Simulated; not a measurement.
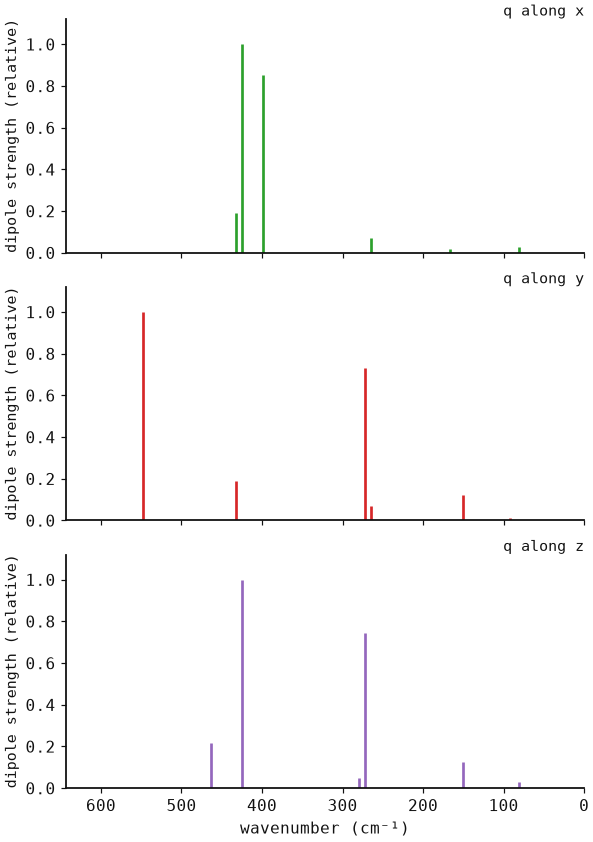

The figure shows the polar optical modes, transverse and longitudinal, for each direction of approach to the zone centre for InClO, space group Pmmn (No. 59). Each panel is scaled to its strongest line.

The given structure:
```cif
data_structure
_symmetry_space_group_name_H-M 'P 1'
_symmetry_Int_Tables_number 1
_cell_length_a 3.5763
_cell_length_b 4.1509
_cell_length_c 9.1354
_cell_angle_alpha 90.000
_cell_angle_beta 90.000
_cell_angle_gamma 90.000
_cell_volume 135.62
loop_
_atom_site_label
_atom_site_type_symbol
_atom_site_fract_x
_atom_site_fract_y
_atom_site_fract_z
_atom_site_occupancy
In1 In 0.00000 0.00000 0.11042 1
In2 In 0.50000 0.50000 0.88958 1
Cl1 Cl 0.00000 0.50000 0.68987 1
Cl2 Cl 0.50000 0.00000 0.31013 1
O1 O 0.50000 0.00000 0.95984 1
O2 O 0.00000 0.50000 0.04016 1
```

Computed with an electronic-structure code: optical phonons of an insulator on the approach to the zone centre along x, y and z with the field of polar modes, imaginary frequencies are negative; plane waves with PAW datasets. Level: PBE, no spin polarisation.

| setting | value |
| --- | --- |
| wave cutoff | 420 eV |
| k mesh | 8×8×4 |
| occupations | fixed |
| pressure | 0 GPa |

> Where do the polar lines stronger than 2 % of the strongest lie for each direction?

Along x the polar lines lie at 80.9, 264.4, 398.9, 424.6, 432.3 cm⁻¹; along y the polar lines lie at 150.8, 264.4, 271.6, 432.3, 547.7 cm⁻¹; along z the polar lines lie at 80.9, 150.8, 271.6, 279.1, 424.6, 463.9 cm⁻¹.

Note: weakly bound, no dispersion correction.

The computed values:

```json
{"at": "x", "frequency (cm⁻¹)": "68.7", "dipole strength ((D/Å)²/amu)": "0"}
{"at": "x", "frequency (cm⁻¹)": "80.9", "dipole strength ((D/Å)²/amu)": "0.705"}
{"at": "x", "frequency (cm⁻¹)": "87.2", "dipole strength ((D/Å)²/amu)": "0"}
{"at": "x", "frequency (cm⁻¹)": "146.7", "dipole strength ((D/Å)²/amu)": "0"}
{"at": "x", "frequency (cm⁻¹)": "147.3", "dipole strength ((D/Å)²/amu)": "0"}
{"at": "x", "frequency (cm⁻¹)": "161.6", "dipole strength ((D/Å)²/amu)": "0"}
{"at": "x", "frequency (cm⁻¹)": "166.0", "dipole strength ((D/Å)²/amu)": "0.404"}
{"at": "x", "frequency (cm⁻¹)": "264.4", "dipole strength ((D/Å)²/amu)": "1.8"}
{"at": "x", "frequency (cm⁻¹)": "280.4", "dipole strength ((D/Å)²/amu)": "0"}
{"at": "x", "frequency (cm⁻¹)": "333.6", "dipole strength ((D/Å)²/amu)": "0"}
{"at": "x", "frequency (cm⁻¹)": "398.9", "dipole strength ((D/Å)²/amu)": "21.2"}
{"at": "x", "frequency (cm⁻¹)": "400.0", "dipole strength ((D/Å)²/amu)": "0"}
{"at": "x", "frequency (cm⁻¹)": "424.6", "dipole strength ((D/Å)²/amu)": "25"}
{"at": "x", "frequency (cm⁻¹)": "432.3", "dipole strength ((D/Å)²/amu)": "4.78"}
{"at": "x", "frequency (cm⁻¹)": "583.4", "dipole strength ((D/Å)²/amu)": "0"}
{"at": "y", "frequency (cm⁻¹)": "68.7", "dipole strength ((D/Å)²/amu)": "0"}
{"at": "y", "frequency (cm⁻¹)": "87.2", "dipole strength ((D/Å)²/amu)": "0"}
{"at": "y", "frequency (cm⁻¹)": "92.3", "dipole strength ((D/Å)²/amu)": "0.246"}
{"at": "y", "frequency (cm⁻¹)": "146.7", "dipole strength ((D/Å)²/amu)": "0"}
{"at": "y", "frequency (cm⁻¹)": "147.3", "dipole strength ((D/Å)²/amu)": "0"}
{"at": "y", "frequency (cm⁻¹)": "150.8", "dipole strength ((D/Å)²/amu)": "3.08"}
{"at": "y", "frequency (cm⁻¹)": "161.6", "dipole strength ((D/Å)²/amu)": "0"}
{"at": "y", "frequency (cm⁻¹)": "264.4", "dipole strength ((D/Å)²/amu)": "1.8"}
{"at": "y", "frequency (cm⁻¹)": "271.6", "dipole strength ((D/Å)²/amu)": "18.6"}
{"at": "y", "frequency (cm⁻¹)": "280.4", "dipole strength ((D/Å)²/amu)": "0"}
{"at": "y", "frequency (cm⁻¹)": "333.6", "dipole strength ((D/Å)²/amu)": "0"}
{"at": "y", "frequency (cm⁻¹)": "400.0", "dipole strength ((D/Å)²/amu)": "0"}
{"at": "y", "frequency (cm⁻¹)": "432.3", "dipole strength ((D/Å)²/amu)": "4.78"}
{"at": "y", "frequency (cm⁻¹)": "547.7", "dipole strength ((D/Å)²/amu)": "25.4"}
{"at": "y", "frequency (cm⁻¹)": "583.4", "dipole strength ((D/Å)²/amu)": "0"}
{"at": "z", "frequency (cm⁻¹)": "68.7", "dipole strength ((D/Å)²/amu)": "0"}
{"at": "z", "frequency (cm⁻¹)": "80.9", "dipole strength ((D/Å)²/amu)": "0.705"}
{"at": "z", "frequency (cm⁻¹)": "87.2", "dipole strength ((D/Å)²/amu)": "0"}
{"at": "z", "frequency (cm⁻¹)": "146.7", "dipole strength ((D/Å)²/amu)": "0"}
{"at": "z", "frequency (cm⁻¹)": "147.3", "dipole strength ((D/Å)²/amu)": "0"}
{"at": "z", "frequency (cm⁻¹)": "150.8", "dipole strength ((D/Å)²/amu)": "3.08"}
{"at": "z", "frequency (cm⁻¹)": "161.6", "dipole strength ((D/Å)²/amu)": "0"}
{"at": "z", "frequency (cm⁻¹)": "271.6", "dipole strength ((D/Å)²/amu)": "18.6"}
{"at": "z", "frequency (cm⁻¹)": "279.1", "dipole strength ((D/Å)²/amu)": "1.15"}
{"at": "z", "frequency (cm⁻¹)": "280.4", "dipole strength ((D/Å)²/amu)": "0"}
{"at": "z", "frequency (cm⁻¹)": "333.6", "dipole strength ((D/Å)²/amu)": "0"}
{"at": "z", "frequency (cm⁻¹)": "400.0", "dipole strength ((D/Å)²/amu)": "0"}
{"at": "z", "frequency (cm⁻¹)": "424.6", "dipole strength ((D/Å)²/amu)": "25"}
{"at": "z", "frequency (cm⁻¹)": "463.9", "dipole strength ((D/Å)²/amu)": "5.43"}
{"at": "z", "frequency (cm⁻¹)": "583.4", "dipole strength ((D/Å)²/amu)": "0"}
```

Cost: the PBE phonon run behind this took 3.9 min (wall time) on 4 threads (processor not recorded). The program was a development build.
